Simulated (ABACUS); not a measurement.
## Electronic-structure run of Ag (part 2 of 2)

The same run, continued: Ag (1 atom in the cell); Kohn-Sham DFT of a periodic cell, AM05, unnamed-code NC PBE, no spin polarisation (ABACUS 3.10.1); cutoff 966 eV, 9×9×9 k-mesh, fermi-dirac of 0.05 eV. The structure derives from an entry of the Crystallography Open Database.

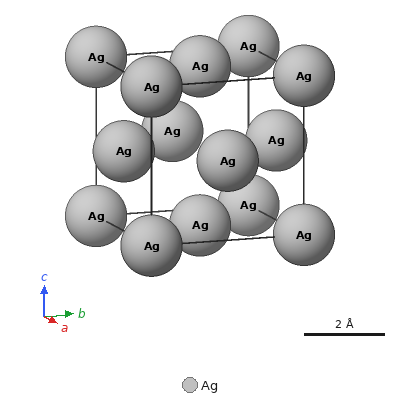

*The structure (spheres-only view of the cell 4 times as large as that of the calculation, set on its symmetry axes, seen slightly off an axis).*

## Log, continued
```
----------------------------------------------------------
     Energy           Rydberg                 eV
----------------------------------------------------------
 E_KohnSham     -309.2395360911      -4207.4197377150
 E_Harris       -309.3301870247      -4208.6531069414
 E_Fermi        1.2938434906         17.6036437922
----------------------------------------------------------

 PW ALGORITHM --------------- ION=   1  ELEC=   4--------------------------------

 Density error is 1.03878697255e-05
                          Error Threshold = 7.79185780609e-07
----------------------------------------------------------
     Energy           Rydberg                 eV
----------------------------------------------------------
 E_KohnSham     -309.2396251312      -4207.4209491678
 E_Harris       -309.2646376904      -4207.7612624954
 E_Fermi        1.2925881173         17.5865635620
----------------------------------------------------------

 PW ALGORITHM --------------- ION=   1  ELEC=   5--------------------------------

 Density error is 1.1107475955e-05
                          Error Threshold = 5.46729985551e-08
----------------------------------------------------------
     Energy           Rydberg                 eV
----------------------------------------------------------
 E_KohnSham     -309.2396236546      -4207.4209290785
 E_Harris       -309.2659164958      -4207.7786615354
 E_Fermi        1.2925930926         17.5866312544
----------------------------------------------------------

 PW ALGORITHM --------------- ION=   1  ELEC=   6--------------------------------

 Density error is 5.80869301587e-06
                          Error Threshold = 5.46729985551e-08
----------------------------------------------------------
     Energy           Rydberg                 eV
----------------------------------------------------------
 E_KohnSham     -309.2396215646      -4207.4209006424
 E_Harris       -309.2702458019      -4207.8375647666
 E_Fermi        1.2924358017         17.5844912025
----------------------------------------------------------

 PW ALGORITHM --------------- ION=   1  ELEC=   7--------------------------------

 Density error is 3.28589714261e-07
                          Error Threshold = 3.05720685046e-08
----------------------------------------------------------
     Energy           Rydberg                 eV
----------------------------------------------------------
 E_KohnSham     -309.2396220842      -4207.4209077114
 E_Harris       -309.2465497448      -4207.5151633702
 E_Fermi        1.2923590679         17.5834471853
----------------------------------------------------------

 PW ALGORITHM --------------- ION=   1  ELEC=   8--------------------------------

 Density error is 2.79409899387e-07
                          Error Threshold = 1.72941954874e-09
----------------------------------------------------------
     Energy           Rydberg                 eV
----------------------------------------------------------
 E_KohnSham     -309.2396222907      -4207.4209105216
 E_Harris       -309.2335132347      -4207.3377925505
 E_Fermi        1.2923686354         17.5835773580
----------------------------------------------------------

 PW ALGORITHM --------------- ION=   1  ELEC=   9--------------------------------

 Density error is 1.60125080532e-08
                          Error Threshold = 1.47057841783e-09
----------------------------------------------------------
     Energy           Rydberg                 eV
----------------------------------------------------------
 E_KohnSham     -309.2396223133      -4207.4209108282
 E_Harris       -309.2380214777      -4207.3991303434
 E_Fermi        1.2923607036         17.5834694403
----------------------------------------------------------

 PW ALGORITHM --------------- ION=   1  ELEC=  10--------------------------------

 Density error is 1.17258049427e-10
                          Error Threshold = 8.42763581747e-11
----------------------------------------------------------
     Energy           Rydberg                 eV
----------------------------------------------------------
 E_KohnSham     -309.2396223172      -4207.4209108822
 E_KS(sigma->0) -309.2395924526      -4207.4205045528
 E_Harris       -309.2397567792      -4207.4227403317
 E_band         -17.1900480703       -233.8826026499
 E_one_elec     -119.4980306762      -1625.8541169749
 E_Hartree      70.4512011893        958.5377671184
 E_xc           -45.8102013544       -623.2797649470
 E_Ewald        -214.3825317466      -2916.8239834199
 E_entropy(-TS) -0.0000597293        -0.0008126588
 E_descf        0.0000000000         0.0000000000
 E_exx          0.0000000000         0.0000000000
 E_Fermi        1.2923620611         17.5834879099
----------------------------------------------------------

 charge density convergence is achieved
 final etot is -4207.4209109 eV
 EFERMI = 17.58348791 eV

 STATE ENERGY(eV) AND OCCUPATIONS    NSPIN == 1
 1/9 kpoint (Cartesian) = 0.0000 0.0000 0.0000 (1211 pws)
       1       -74.5084     0.00274348
       2       -37.9471     0.00274348
       3       -37.9471     0.00274348
       4       -37.9471     0.00274348
       5        9.47530     0.00274348
       6        12.5627     0.00274348
       7        12.5627     0.00274348
       8        12.5627     0.00274348
       9        13.6147     0.00274348
      10        13.6147     0.00274348
      11        33.1035        0.00000
      12        36.7320        0.00000
      13        36.7320        0.00000
      14        36.7320        0.00000
      15        41.6070        0.00000
      16        42.6175        0.00000
      17        42.6175        0.00000
      18        42.6175        0.00000
      19        46.6876        0.00000
      20        46.6876        0.00000

 2/9 kpoint (Cartesian) = 0.027196 0.027196 0.027196 (1185 pws)
       1       -74.5063      0.0219479
       2       -37.9666      0.0219479
       3       -37.9500      0.0219479
       4       -37.9500      0.0219479
       5        9.85311      0.0219479
       6        12.4842      0.0219479
       7        12.6610      0.0219479
       8        12.6610      0.0219479
       9        13.5827      0.0219479
      10        13.5827      0.0219479
      11        32.9329        0.00000
      12        34.5033        0.00000
      13        36.8942        0.00000
      14        36.8942        0.00000
      15        40.8242        0.00000
      16        42.0693        0.00000
      17        42.0693        0.00000
      18        44.7427        0.00000
      19        46.0808        0.00000
      20        46.0808        0.00000

 3/9 kpoint (Cartesian) = 0.054393 0.054393 0.054393 (1167 pws)
       1       -74.5011      0.0219479
       2       -38.0157      0.0219479
       3       -37.9574      0.0219479
       4       -37.9574      0.0219479
       5        10.7222      0.0219479
       6        12.5732      0.0219479
       7        12.7744      0.0219479
       8        12.7744      0.0219479
       9        13.6644      0.0219479
      10        13.6644      0.0219479
      11        29.4700        0.00000
      12        33.8565        0.00000
      13        36.9849        0.00000
      14        36.9849        0.00000
      15        39.8675        0.00000
      16        40.6275        0.00000
      17        40.6275        0.00000
      18        46.3023        0.00000
      19        46.3023        0.00000
      20        48.8313        0.00000

 4/9 kpoint (Cartesian) = 0.081589 0.081589 0.081589 (1167 pws)
       1       -74.4952      0.0219479
       2       -38.0714      0.0219479
       3       -37.9659      0.0219479
       4       -37.9659      0.0219479
       5        11.0357      0.0219479
       6        12.6760      0.0219479
       7        12.6760      0.0219479
       8        13.9591      0.0219479
       9        14.0371      0.0219479
      10        14.0371      0.0219479
      11        25.2541    5.19557e-69
      12        33.0898        0.00000
      13        36.1675        0.00000
      14        36.1675        0.00000
      15        39.9552        0.00000
      16        39.9552        0.00000
      17        41.1563        0.00000
      18        47.6970        0.00000
      19        47.6970        0.00000
      20        50.3317        0.00000

 5/9 kpoint (Cartesian) = 0.10879 0.10879 0.10879 (1164 pws)
       1       -74.4914      0.0219479
       2       -38.1075      0.0219479
       3       -37.9714      0.0219479
       4       -37.9714      0.0219479
       5        10.9475      0.0219479
       6        12.5583      0.0219479
       7        12.5583      0.0219479
       8        14.3682      0.0219479
       9        14.3682      0.0219479
      10        16.2407      0.0219479
      11        21.6822    5.49883e-38
      12        32.4511        0.00000
      13        35.2286        0.00000
      14        35.2286        0.00000
      15        39.9778        0.00000
      16        39.9778        0.00000
      17        42.9108        0.00000
      18        49.3044        0.00000
      19        49.3044        0.00000
      20        50.8888        0.00000

 6/9 kpoint (Cartesian) = 0.0000 0.0000 0.054393 (1179 pws)
       1       -74.5056      0.0164609
       2       -37.9659      0.0164609
       3       -37.9545      0.0164609
       4       -37.9545      0.0164609
       5        9.98020      0.0164609
       6        12.3635      0.0164609
       7        12.7501      0.0164609
       8        12.7501      0.0164609
       9        13.4260      0.0164609
      10        13.7005      0.0164609
      11        33.2990        0.00000
      12        35.2575        0.00000
      13        35.5550        0.00000
      14        35.5550        0.00000
      15        42.1291        0.00000
      16        42.1291        0.00000
      17        42.2047        0.00000
      18        43.4106        0.00000
      19        44.7609        0.00000
      20        49.0993        0.00000

[... levels at 3 further k points ...]

------------------------------------------------------------------------------------------
 TOTAL-FORCE (eV/Angstrom)
------------------------------------------------------------------------------------------
                       Ag1         0.0000000000         0.0000000000         0.0000000000
------------------------------------------------------------------------------------------

----------------------------------------------------------------
 TOTAL-STRESS (KBAR)
----------------------------------------------------------------
       -26.5232619829         0.0000000000         0.0000000000
         0.0000000000       -26.5232619829        -0.0000000000
         0.0000000000        -0.0000000000       -26.5232619829
----------------------------------------------------------------
 TOTAL-PRESSURE: -26.523262 KBAR

 --------------------------------------------
 !FINAL_ETOT_IS -4207.4209108822469716 eV
 --------------------------------------------
```

The run was set up as follows.

## Input file
```
INPUT_PARAMETERS
suffix              Ag
calculation         scf
basis_type          pw
pseudo_dir          ./
symmetry            1
dft_functional      GGA_X_AM05+GGA_C_AM05
ecutwfc             71
pseudo_rcut         10
nspin               1
nbands              20
ks_solver           dav
smearing_method     fd
smearing_sigma      0.00367493
scf_thr             1e-08
scf_nmax            100
mixing_type         broyden
mixing_beta         0.7
cal_force           1
cal_stress          1
out_chg             1
kpar                4
```

## File STRU
```
ATOMIC_SPECIES
Ag 107.8682 Ag.upf

LATTICE_CONSTANT
1.8897261246

LATTICE_VECTORS
0.0000000000 2.0427500000 2.0427500000
2.0427500000 0.0000000000 2.0427500000
2.0427500000 2.0427500000 0.0000000000

ATOMIC_POSITIONS
Cartesian

Ag
0.0
1
0.0000000000 0.0000000000 0.0000000000 1 1 1
```

## File KPT
```
K_POINTS
0
Gamma
9 9 9 0 0 0
```

Command:
```bash
OMP_NUM_THREADS=1 mpirun -np 4 abacus > log
```

## Results in brief

- outcome: converged
- space group (tolerance 0.01 Å): Fm-3m (225)
- electrons treated: 19
- free energy: −4207.4209 eV
- Fermi energy of the self-consistent step: 17.583 eV
- gap on the k-point mesh: none (metallic)
- pressure: −2.65 GPa
- largest force (length of the vector): under 0.001 eV/Å
- hardware: 4 threads of Intel Xeon @ 2.50GHz (Skylake/Cascade Lake), 16 GiB of memory available, shared host
